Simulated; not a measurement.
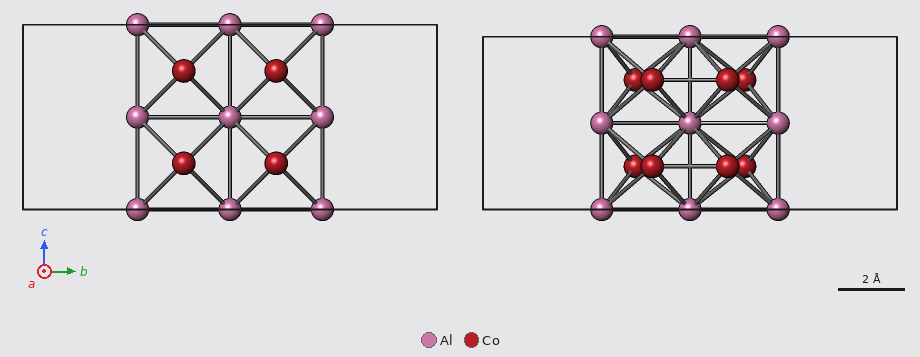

Two geometries of a wire of composition AlCo, drawn at one scale. One is the start of a relaxation, the other its converged end. A ball-and-stick model of the 2 repeat of the cell, with the vacuum cut short, seen along the a axis.

Theory: DFT PBEsol, scalar-relativistic, plane waves, PAW. Settings: plane-wave cutoff 420 eV; k-point mesh 1 × 1 × 19; occupations gaussian; smearing width 0.05 eV; no spin polarisation; cell relaxed at fixed a, b, alpha, beta, gamma; force threshold 0.02 eV/Å; at most 45 steps.

Which of the two is the end point?

Answer. The right one is the relaxed one. Case: wire along [0 0 1], 12 atoms a period. The largest moves relative to the structure's centre, 0.32 Å, are those of Al atoms. By element the largest moves are Al 0.32 Å, Co 0.28 Å. Along the periodic axis the drawn cell goes c 5.645 → 5.280 Å (−6.5 %). Some distances before and after: Co–Co 2.823 → 2.302 Å, Al–Al 2.823 → 2.608 Å, Al–Al 2.823 → 2.640 Å, Al–Al 2.823 → 2.723 Å. New near contacts form: Co–Co (2.82 → 2.30 Å). Bond angles that change, for instance: Al–Co–Al 109.5° → 105.9°, Al–Co–Al 70.5° → 67.3°, Al–Co–Al 70.5° → 67.8°. After 8 accepted moves (9 points after the start) the energy has fallen by 1.149 eV per cell of the calculation. Largest force component: 1.3 eV/Å at the start, 0.002 eV/Å at the end. At 1 point the geometry stayed and the basis and grid were re-selected for the new cell (energy shift of 4.0 meV per cell of the calculation at most each time). Cost: 2.8 min on 4 threads of Intel(R) Xeon(R) Platinum 8259CL CPU @ 2.50GHz (Skylake/Cascade Lake), on a shared host, peak memory 1.6 GiB.
